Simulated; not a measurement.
System: Au, space group Fm-3m (No. 225).

Structure:
```xyz
6
Lattice="2.0455 -2.0455 0.0000 2.0455 0.0000 -2.0455 8.1820 8.1820 8.1820" Properties=species:S:1:pos:R:3 pbc="T T T"
Au    3.4090   -0.6820   -0.6820
Au    7.5000    7.5000    7.5000
Au    3.4090    1.3635    1.3635
Au    7.5000    3.4090    3.4090
Au    3.4090    3.4090    3.4090
Au    7.5000    5.4545    5.4545
```

How it was computed, with an electronic-structure code: rigid opening of a crystal across a plane by lengthening cell vector c along the normal, one cut a cell, unrelaxed, by plane-wave density functional theory with PAW datasets, free energies less that of the undisturbed cell; scalar-relativistic. Level: PBEsol, no spin polarisation.

wave cutoff 420 eV; k mesh 18×18×4; occupations Gaussian; smearing width 0.15 eV; k shift (0, 0, 0) (mesh steps); start as given; height of the cut 0 (fraction of cell vector c).

Predict the separation energy and traction against opening. The opening takes the values −0.30, −0.15, 0.00, 0.25, 0.50, 0.75, 1.00, 1.50, 2.00, 3.00, 4.50, 6.00 Å.

The energy levels off at about 1990 mJ/m², the work of separating the two rigid halves, or 994 mJ/m² for each new face on average. The energy rises on both sides of the starting structure, which is therefore the lowest of these points. The separation energy is 569.4 mJ/m² at opening −0.30 Å and 1987.6 mJ/m² at 6.00 Å; the lowest computed point is at opening 0.00 Å (0.0 mJ/m²). The traction goes from −48.16 GPa at opening −0.30 Å to 0.00 GPa at 6.00 Å, not monotonically, with a high of 15.61 GPa at 0.50 Å. The greatest sampled traction is 15.6 GPa.

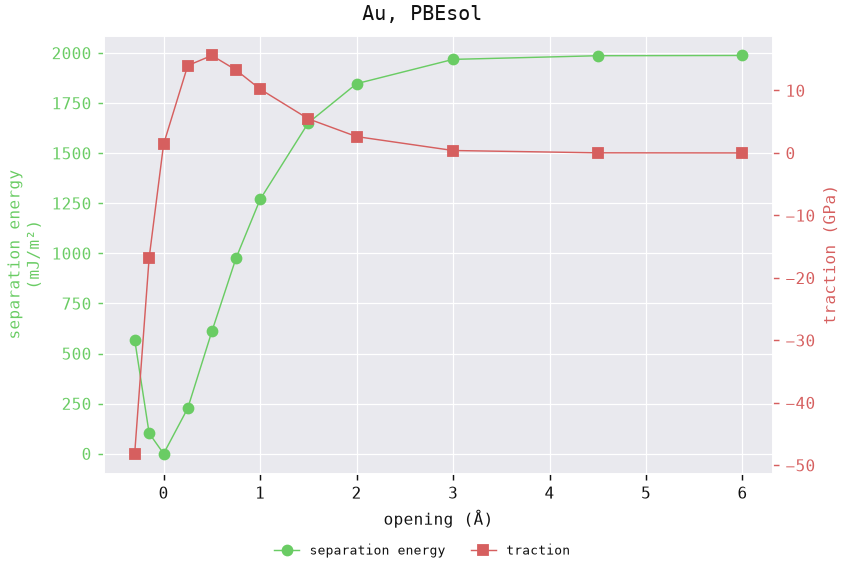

Caveats: reference crystal is not relaxed.

Cost: 12 of the runs behind this (PBEsol single point; inputs of 6 atoms) needed 12 to 23 s of wall time each (median 15 s), on 2 threads of Intel Xeon Platinum 8488C (Sapphire Rapids). Launch command: `dft run input.yaml --threads 2 --pin off --max-ram 5120MiB --backend cpu --events-out ev --progress --plain --runs-dir out`. The hosts were shared with other jobs. The program was a development build.
